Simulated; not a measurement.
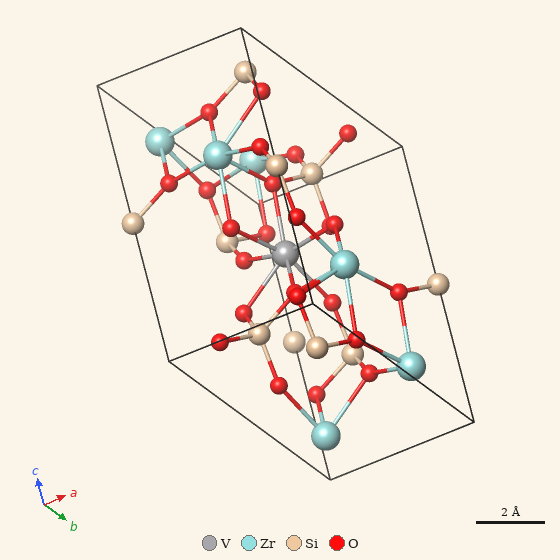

The figure gives a ball-and-stick picture of the atoms, viewed from a general direction. Lines trace the edges of the supercell. The host is ZrSiO4, in a cell of 36 sites, and the cell is neutral.

What defect is present?

Answer. Vanadium on a zirconium site (a substitutional impurity). It is bonded to eight O at about 2.1 Å. Some metal-metal contacts may not be counted.

Results below were computed with DFT PBE, scalar-relativistic, plane waves, PAW; the settings were an energy cutoff of 420 eV, k-points on a 2×2×2 grid, Gaussian smearing of 0.02 eV, collinear spins.

Is the defect spin-polarised?

Answer. Yes, a net moment of 1.0 μB per cell in this solution.

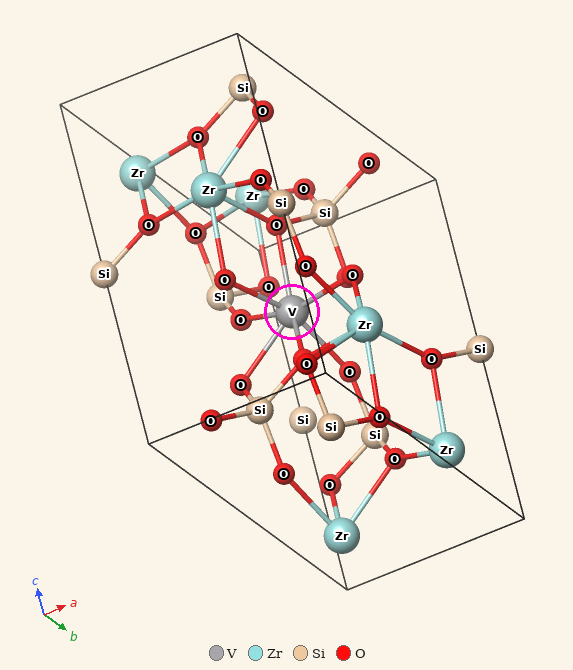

The same cell with a ring at the defect's site.

The atoms were relaxed in the host's cell with the program, DFT PBE, scalar-relativistic, plane waves, PAW.

The PBE relaxation behind this (36 atoms in its input) took 40 s of wall time on 8 threads of Arm Neoverse V1, with a peak memory of 2.2 GiB. The machine was shared with other jobs. The program was a development build.
